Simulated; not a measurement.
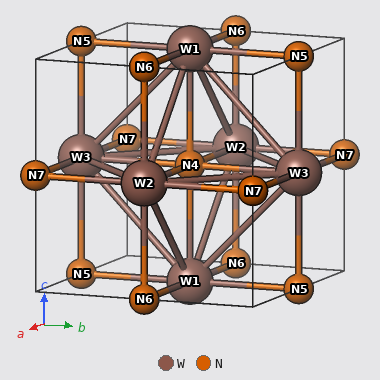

The system is W₃N₄ (Pm-3m, No. 221; 7 atoms in the cell); the picture shows the reference structure. The energy is mapped over two homogeneous strains (x, y and z along the cube axes). First axis: engineering shear strain xz. Second axis: normal strain along z. Nothing is relaxed (symmetry fixes all fractional coordinates). Grid: 9 × 9 points; 45 points were computed and 36 follow by symmetry. Points are written as (first, second). Energies are in meV/atom, from the lowest grid point. Computed with DFT PBEsol, scalar-relativistic, plane waves, PAW. Settings: cutoff 520 eV, k-mesh 10×10×10, gaussian smearing 0.15 eV, no spin polarisation.

Its coordinates:

```
CELL_PARAMETERS angstrom
4.18022 0.00000 0.00000
0.00000 4.18022 0.00000
0.00000 0.00000 4.18022
ATOMIC_POSITIONS crystal
W 0.50000 0.50000 0.00000
W 0.00000 0.50000 0.50000
W 0.50000 0.00000 0.50000
N 0.50000 0.50000 0.50000
N 0.50000 0.00000 0.00000
N 0.00000 0.50000 0.00000
N 0.00000 0.00000 0.50000
```

The input of one point:

```yaml
crystal:
  lattice:
    - [4.1802152799, 0.0, 0.0]
    - [0.0, 4.1802152799, 0.0]
    - [0.0, 0.0, 4.1802152799]
  atoms:
    - { symbol: W, position: [0.5, 0.5, 0.0] }
    - { symbol: W, position: [0.0, 0.5, 0.5] }
    - { symbol: W, position: [0.5, 0.0, 0.5] }
    - { symbol: "N", position: [0.5, 0.5, 0.5] }
    - { symbol: "N", position: [0.5, 0.0, 0.0] }
    - { symbol: "N", position: [0.0, 0.5, 0.0] }
    - { symbol: "N", position: [0.0, 0.0, 0.5] }
basis:
  ecutwfc: 520.0
kpoints:
  mp_grid: { grid: [10, 10, 10] }
hamiltonian:
  xc: pbesol
  pseudopotentials: { kind: paw, paw: { folder: soft_1 } }
scf:
  occupations: { method: gaussian, width: 0.15 }
output:
  forces: true
  stress: true
  eigenvalues: true
```

Range: engineering shear strain xz from −14.0 to 14.0 %; normal strain along z from −7.00 to 7.00 %.

What will the energy surface look like?

The lowest grid point is at (0.0 %, 0.00 %). No other kind of well shows on this grid. The highest grid point, (−14.0 %, −7.00 %), lies 227 meV/atom above the lowest. Round the minimum the two coordinates are nearly uncoupled.

| normal strain along z ↓, engineering shear strain xz → | −14.0 | −10.5 | −7.0 | −3.5 | 0.0 | 3.5 | 7.0 | 10.5 | 14.0 |
| --- | --- | --- | --- | --- | --- | --- | --- | --- | --- |
| 7.00 | 119 | 109 | 101 | 95 | 93 | 95 | 101 | 109 | 119 |
| 5.25 | 83 | 73 | 65 | 59 | 56 | 59 | 65 | 73 | 83 |
| 3.50 | 56 | 45 | 36 | 30 | 27 | 30 | 36 | 45 | 56 |
| 1.75 | 38 | 26 | 17 | 11 | 7 | 11 | 17 | 26 | 38 |
| 0.00 | 34 | 20 | 11 | 4 | 0 | 4 | 11 | 20 | 34 |
| −1.75 | 47 | 31 | 20 | 12 | 8 | 12 | 20 | 31 | 47 |
| −3.50 | 80 | 63 | 50 | 40 | 37 | 40 | 50 | 63 | 80 |
| −5.25 | 138 | 119 | 104 | 94 | 91 | 94 | 104 | 119 | 138 |
| −7.00 | 227 | 205 | 188 | 177 | 174 | 177 | 188 | 205 | 227 |

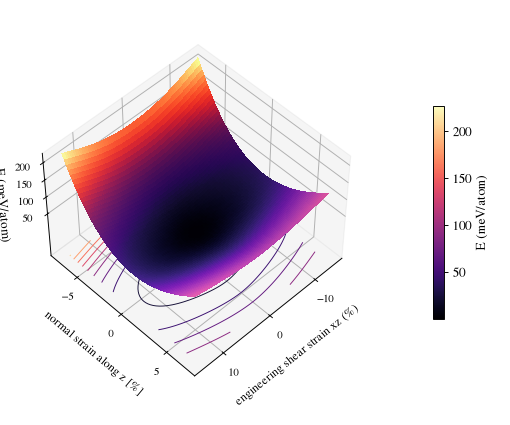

The picture shows a relief with its contours projected below. Between grid points the surface is interpolated.

Time for the 45 points that were run: 23 min on 4 threads of Arm Neoverse N1, with other jobs on the host.
